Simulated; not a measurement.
**Two runs on Mn2Sb**

System: Mn2Sb (P4/nmm, 6 atoms in the cell).
Method of run 1: DFT PBE, scalar-relativistic, plane waves, PAW, spin-polarised.

The structure derives from an entry of the Crystallography Open Database. Text and figures count atoms from 1; the logs count them from 0 in places.

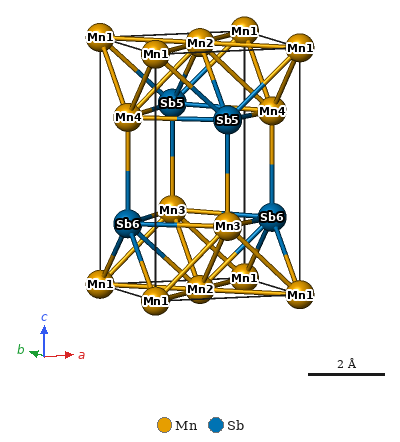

Figure 1. The structure as given in the input (ball-and-stick view of the cell of the calculation, seen slightly off an axis; atoms are numbered from 1 in the order of the input). Near neighbours in the crystal (not all of them lie inside the picture): Mn has 8 Mn at 2.79 to 2.88 Å and 4 Sb at 2.74 Å; Mn has 4 Mn at 2.79 Å and 5 Sb at 2.83 to 2.88 Å; Sb has 9 Mn at 2.74 to 2.88 Å.

Input, run 1:
```yaml
crystal:
  lattice:
    - [4.078, 0.0, 0.0]
    - [0.0, 4.078, 0.0]
    - [0.0, 0.0, 6.557]
  atoms:
    - { symbol: Mn, position: [0.0, 0.0, 0.0], spin: 4.0 }
    - { symbol: Mn, position: [0.5, 0.5, 0.0], spin: 4.0 }
    - { symbol: Mn, position: [0.5, 0.0, 0.2897], spin: 4.0 }
    - { symbol: Mn, position: [0.0, 0.5, 0.7103], spin: -4.0 }
    - { symbol: Sb, position: [0.5, 0.0, 0.7207] }
    - { symbol: Sb, position: [0.0, 0.5, 0.2793] }
basis:
  ecutwfc: 420
kpoints:
  mp_grid: { grid: [10, 10, 6] }
hamiltonian:
  xc: pbe
scf:
  occupations: { method: gaussian, width: 0.1 }
  lower_state_search: "off"
output:
  forces: true
  stress: true
  eigenvalues: true
  populations: true
  write_density: true
  write_potential: true
  elf: true
  volumetric_format: npy
magnetization:
  spin_polarized: true
```

Command:
```bash
dft run input.yaml --threads 1 --pin off --max-ram 2560MiB --backend cpu --events-out ev --progress --plain --runs-dir out
```

Hardware: 1 thread of Arm Neoverse V2, 24 GiB of memory available, shared host.

Output, shortened to warnings, some set-up lines, iterations and results (run 1):
```
Basis set: ecut = 420 eV, 2117 PW (Γ), exchange–correlation on 60×60×90 points (8 copies of the dense FFT grid, shifted against one another)
Symmetry: 8 space group operations
k-points: 84 of 600 (time reversal used)
Initial density: superposition of atomic densities (chi_scale 0.1, normalization cell)
[...]
SCF iter   1: F=—  HF=-28564.915406 eV  |F-HF|=—  |Δ(HF+E_count)|=         —  Δρ=6.67e-2 (↑1.90e-2 ↓6.67e-2)  dr2=1.47e1  dr2_m=1.07e0  M=5.639 μB ∫|m|=14.117 μB  β_m=0.30  …
SCF iter   2: F=—  HF=-28564.099430 eV  |F-HF|=—  |Δ(HF+E_count)|=   8.16e-1  Δρ=3.83e-2 (↑3.83e-2 ↓2.73e-2)  dr2=3.18e0  dr2_m=6.99e-1  M=5.994 μB ∫|m|=14.206 μB  β_m=0.30  …
SCF iter   3: F=—  HF=-28563.945767 eV  |F-HF|=—  |Δ(HF+E_count)|=   1.54e-1  Δρ=3.04e-2 (↑1.64e-2 ↓3.04e-2)  dr2=3.61e0  dr2_m=4.29e-1  M=5.767 μB ∫|m|=14.230 μB  β_m=0.40  …
SCF iter   4: F=—  HF=-28563.824521 eV  |F-HF|=—  |Δ(HF+E_count)|=   1.21e-1  Δρ=2.58e-2 (↑2.58e-2 ↓1.44e-2)  dr2=1.29e0  dr2_m=2.50e-1  M=5.734 μB ∫|m|=14.043 μB  β_m=0.33  …
SCF iter   5: F=—  HF=-28563.674141 eV  |F-HF|=—  |Δ(HF+E_count)|=   1.50e-1  Δρ=8.68e-3 (↑8.68e-3 ↓8.41e-3)  dr2=5.20e-1  dr2_m=4.05e-2  M=5.605 μB ∫|m|=13.951 μB  β_m=0.45  …
[... 9 lines ...]
SCF iter  15: F=—  HF=-28563.603762 eV  |F-HF|=—  |Δ(HF+E_count)|=   4.46e-6  Δρ=7.31e-5 (↑4.32e-5 ↓7.31e-5)  dr2=1.62e-5  dr2_m=3.91e-7  M=5.219 μB ∫|m|=13.599 μB  β_m=0.64  …
SCF iter  16: F=—  HF=-28563.603761 eV  |F-HF|=—  |Δ(HF+E_count)|=   6.63e-7  Δρ=1.41e-5 (↑9.69e-6 ↓1.41e-5)  dr2=5.54e-7  dr2_m=3.81e-8  M=5.217 μB ∫|m|=13.598 μB  β_m=0.82  …
SCF iter  17: F=—  HF=-28563.603761 eV  |F-HF|=—  |Δ(HF+E_count)|=   1.52e-7  Δρ=7.76e-6 (↑4.85e-6 ↓7.76e-6)  dr2=2.49e-7  dr2_m=5.19e-9  M=5.217 μB ∫|m|=13.597 μB  β_m=0.91  …
SCF iter  18: F=-28563.603761 eV  HF=-28563.603761 eV  |F-HF|=1.44e-9  |Δ(HF+E_count)|=   5.69e-9  Δρ=1.05e-6 (↑5.52e-7 ↓1.05e-6)  dr2=2.18e-9  dr2_m=2.26e-10  M=5.216 μB …
SCF 1 converged in 18 iterations: F = -28563.603761 eV  dr2 = 2.18e-9
SCF converged after 18 iterations
Magnetization: 5.2163 μB (47.6081 up, 42.3919 down)
Absolute magnetization: 13.6047 μB (∫|ρ↑−ρ↓|, with the PAW one-centre terms)
Spin contamination: 3.9682 ħ² per cell (⟨S²⟩ above its minimum at these occupations)
Per-site moments (μB) at R_I (Å): [(2.719790741641016, 1.1305388217306287), (2.7197907416410168, 1.1305388217306287), (3.6260751312414543, 1.1495258376989912), (-3.741020781919741, 1.1495258376989912), (-0.05360690368602076, 1.1305388217306287), (-0.06125351742871081, 1.1305388217306287)]
Free energy (F): -28563.603761 eV
Harris-Foulkes:  -28563.603761 eV  (|F-HF|=1.44e-9)
Internal energy: -28563.579756 eV  (E = F + TS)
E sigma→0 (E₀):  -28563.591759 eV
Entropy (-TS):   -0.024005 eV (-4.001 meV/atom)
Fermi energy:    13.730359 eV
--- Per-component energies (eV) ---
  E_band       = -1246.918760
  E_kinetic    = 1629.274750
  E_local      = -11502.412329  (includes V_loc(G=0)·N_el)
  E_nonlocal   = 1716.855824
  E_hartree    = 4947.839301
  E_xc         = -727.141585
  E_vxc        = -768.801599  (∫ρ·V_xc dr)
  E_paw        = -14371.605095  (= ΣΔE_a)
  E_vpaw       = -2217.516562  (= ΣTr[D̂ρ^β])
  E_aug_tail   = -0.000040  (compensation charges beyond the density's cutoff)
  E_ewald      = -10256.390580
  E_smearing   = -0.024005  (= −TS)
  E_closure    = -0.000000  (closes the sum)
  Σ components = -28563.603761   (vs F -28563.603761, Δ=0.00e0)
--- Forces (eV/Å), atoms counted from 1 ---
  atom   1  Mn    -0.00000000     0.00000000    -0.06193112
  atom   2  Mn     0.00000000     0.00000000    -0.06193112
  atom   3  Mn     0.00000000     0.00000000     0.04848294
  atom   4  Mn    -0.00000000     0.00000000     0.07480340
  atom   5  Sb     0.00000000     0.00000000    -0.15635352
  atom   6  Sb    -0.00000000     0.00000000     0.15693081
  max |Σ_I F_I| component: 1.40e-6 eV/Å
--- Stress (GPa, compression-positive) ---
       -4.262607       0.000000       0.000000
        0.000000      -4.262607       0.000000
        0.000000       0.000000      -4.090962
  P = ⅓ Tr σ = -4.2054 GPa (-42.054 kbar)
--- Löwdin populations: 6 sites ---
  site symbol       q [e]    m [muB]
     0     Mn     14.6292     2.8468
     1     Mn     14.6292     2.8468
     2     Mn     14.4394     3.7792
     3     Mn     14.3891    -3.9552
     4     Sb     15.5840    -0.1044
     5     Sb     15.5254    -0.1281
  spilling = 0.008930 (of n_electrons = 90.000000)
```

The input of run 2 differs as follows (lines with − go, lines with + come):
```diff
-    - { symbol: Mn, position: [0.0, 0.0, 0.0], spin: 4.0 }
-    - { symbol: Mn, position: [0.5, 0.5, 0.0], spin: 4.0 }
-    - { symbol: Mn, position: [0.5, 0.0, 0.2897], spin: 4.0 }
-    - { symbol: Mn, position: [0.0, 0.5, 0.7103], spin: -4.0 }
+    - { symbol: Mn, position: [0.0, 0.0, 0.0], spin: 5.0 }
+    - { symbol: Mn, position: [0.5, 0.5, 0.0], spin: 5.0 }
+    - { symbol: Mn, position: [0.5, 0.0, 0.2897], spin: 5.0 }
+    - { symbol: Mn, position: [0.0, 0.5, 0.7103], spin: 5.0 }
```

How does run 2 compare with run 1?

With the same functional and potentials, run 2 lies 31.0 meV per atom higher. The net moment of the cell goes from 5.22 to 13.02 μB. The pressure goes from −4.21 to −3.48 GPa. The largest force goes from 0.157 to 0.233 eV/Å. The SCF takes 17 iterations against 18. On the same kind of shared host run 2 took about 0.67 times as long.

Output, shortened to warnings, some set-up lines, iterations and results (run 2):
```
Basis set: ecut = 420 eV, 2117 PW (Γ), exchange–correlation on 60×60×90 points (8 copies of the dense FFT grid, shifted against one another)
Symmetry: 16 space group operations
k-points: 84 of 600
Initial density: superposition of atomic densities (chi_scale 0.1, normalization cell)
[...]
SCF iter   1: F=—  HF=-28563.428142 eV  |F-HF|=—  |Δ(HF+E_count)|=         —  Δρ=1.03e-1 (↑4.48e-2 ↓1.03e-1)  dr2=1.21e1  dr2_m=5.09e0  M=14.454 μB ∫|m|=15.184 μB  β_m=0.30  …
SCF iter   2: F=—  HF=-28562.682012 eV  |F-HF|=—  |Δ(HF+E_count)|=   7.46e-1  Δρ=7.75e-2 (↑6.72e-2 ↓7.75e-2)  dr2=2.99e0  dr2_m=5.04e0  M=14.561 μB ∫|m|=15.298 μB  β_m=0.30  …
SCF iter   3: F=—  HF=-28563.056456 eV  |F-HF|=—  |Δ(HF+E_count)|=   3.74e-1  Δρ=5.86e-2 (↑5.25e-2 ↓5.86e-2)  dr2=2.49e0  dr2_m=3.00e0  M=14.323 μB ∫|m|=15.083 μB  β_m=0.65  …
SCF iter   4: F=—  HF=-28564.860605 eV  |F-HF|=—  |Δ(HF+E_count)|=    1.80e0  Δρ=8.12e-2 (↑7.75e-2 ↓8.12e-2)  dr2=2.58e1  dr2_m=1.31e0  M=11.929 μB ∫|m|=12.711 μB  β_m=0.21  …
SCF iter   5: F=—  HF=-28563.417558 eV  |F-HF|=—  |Δ(HF+E_count)|=    1.44e0  Δρ=2.81e-2 (↑2.30e-2 ↓2.81e-2)  dr2=1.21e0  dr2_m=6.12e-1  M=13.873 μB ∫|m|=14.607 μB  β_m=0.34  …
[... 8 lines ...]
SCF iter  14: F=—  HF=-28563.417675 eV  |F-HF|=—  |Δ(HF+E_count)|=   2.24e-6  Δρ=2.43e-5 (↑1.72e-5 ↓2.43e-5)  dr2=2.28e-6  dr2_m=4.09e-8  M=13.020 μB ∫|m|=13.740 μB  β_m=0.98 …
SCF iter  15: F=—  HF=-28563.417675 eV  |F-HF|=—  |Δ(HF+E_count)|=   2.97e-8  Δρ=7.90e-6 (↑7.12e-6 ↓7.90e-6)  dr2=3.31e-7  dr2_m=9.49e-10  M=13.021 μB ∫|m|=13.741 μB  …
SCF iter  16: F=-28563.417675 eV  HF=-28563.417675 eV  |F-HF|=4.54e-8  |Δ(HF+E_count)|=   4.63e-9  Δρ=3.87e-6 (↑3.87e-6 ↓2.05e-6)  dr2=5.22e-8  dr2_m=1.19e-9  M=13.022 μB …
SCF iter  17: F=-28563.417675 eV  HF=-28563.417675 eV  |F-HF|=7.49e-9  |Δ(HF+E_count)|=   2.36e-9  Δρ=1.98e-6 (↑1.98e-6 ↓9.37e-7)  dr2=8.57e-9  dr2_m=5.59e-10  M=13.022 μB …
SCF 1 converged in 17 iterations: F = -28563.417675 eV  dr2 = 8.57e-9
SCF converged after 17 iterations
an eigenvalue changed by more than its tolerance at an iteration that met the thresholds in force, so the SCF went on 1 time: the last check found none over its tolerance
Magnetization: 13.0216 μB (51.5108 up, 38.4892 down)
Absolute magnetization: 13.7487 μB (∫|ρ↑−ρ↓|, with the PAW one-centre terms)
Spin contamination: 0.3112 ħ² per cell (⟨S²⟩ above its minimum at these occupations)
Per-site moments (μB) at R_I (Å): [(2.8283753141442616, 1.1305388217306287), (2.828375314144261, 1.1305388217306287), (3.646110054005004, 1.1495258376989912), (3.646110054005005, 1.1495258376989912), (-0.09204193281641064, 1.1305388217306287), (-0.09204193281641083, 1.1305388217306287)]
Free energy (F): -28563.417675 eV
Harris-Foulkes:  -28563.417675 eV  (|F-HF|=7.49e-9)
Internal energy: -28563.383003 eV  (E = F + TS)
E sigma→0 (E₀):  -28563.400339 eV
Entropy (-TS):   -0.034671 eV (-5.779 meV/atom)
Fermi energy:    13.751410 eV
--- Per-component energies (eV) ---
  E_band       = -1243.864495
  E_kinetic    = 1629.683274
  E_local      = -11506.584739  (includes V_loc(G=0)·N_el)
  E_nonlocal   = 1718.287815
  E_hartree    = 4951.153625
  E_xc         = -727.005842
  E_vxc        = -768.619186  (∫ρ·V_xc dr)
  E_paw        = -14372.526515  (= ΣΔE_a)
  E_vpaw       = -2218.932654  (= ΣTr[D̂ρ^β])
  E_aug_tail   = -0.000041  (compensation charges beyond the density's cutoff)
  E_ewald      = -10256.390580
  E_smearing   = -0.034671  (= −TS)
  E_closure    = -0.000000  (closes the sum)
  Σ components = -28563.417675   (vs F -28563.417675, Δ=0.00e0)
--- Forces (eV/Å), atoms counted from 1 ---
  atom   1  Mn     0.00000000     0.00000000     0.00000000
  atom   2  Mn     0.00000000     0.00000000     0.00000000
  atom   3  Mn     0.00000000     0.00000000     0.09921634
  atom   4  Mn     0.00000000     0.00000000    -0.09921634
  atom   5  Sb     0.00000000     0.00000000    -0.23334167
  atom   6  Sb     0.00000000     0.00000000     0.23334167
  max |Σ_I F_I| component: 0.00e0 eV/Å
--- Stress (GPa, compression-positive) ---
       -4.206269       0.000000       0.000000
        0.000000      -4.206269       0.000000
        0.000000       0.000000      -2.028892
  P = ⅓ Tr σ = -3.4805 GPa (-34.805 kbar)
--- Löwdin populations: 6 sites ---
  site symbol       q [e]    m [muB]
     0     Mn     14.6263     2.9497
     1     Mn     14.6263     2.9497
     2     Mn     14.4555     3.8019
     3     Mn     14.4555     3.8019
     4     Sb     15.5023    -0.1985
     5     Sb     15.5023    -0.1985
  spilling = 0.009241 (of n_electrons = 90.000000)
```

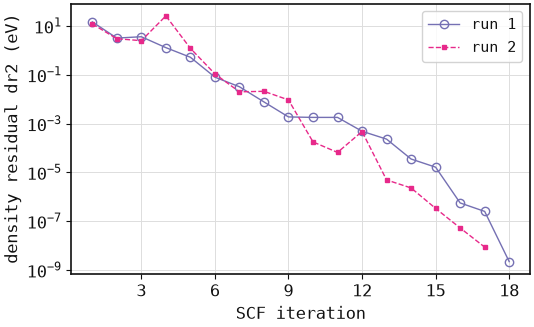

Figure 2. Convergence of the two runs: density residual dr2 against the SCF iteration. Run 1 takes 18 iterations in all, and run 2 takes 17.

The two runs side by side:

```csv
quantity,run 1,run 2
outcome,converged,converged
free energy per atom (eV),−4760.6006,−4760.5696
"energy per atom, smearing taken to zero (eV)",−4760.5986,−4760.5667
gap on the mesh (eV),0.00,0.00
net moment of the cell (μB),5.22,13.02
absolute moment of the cell (μB),13.60,13.75
pressure (GPa),−4.21,−3.48
largest force (eV/Å),0.157,0.233
SCF iterations,18,17
irreducible k-points,84,84
plane waves at Γ,2117,2117
wall time (shared host),3.4 min,2.3 min
```
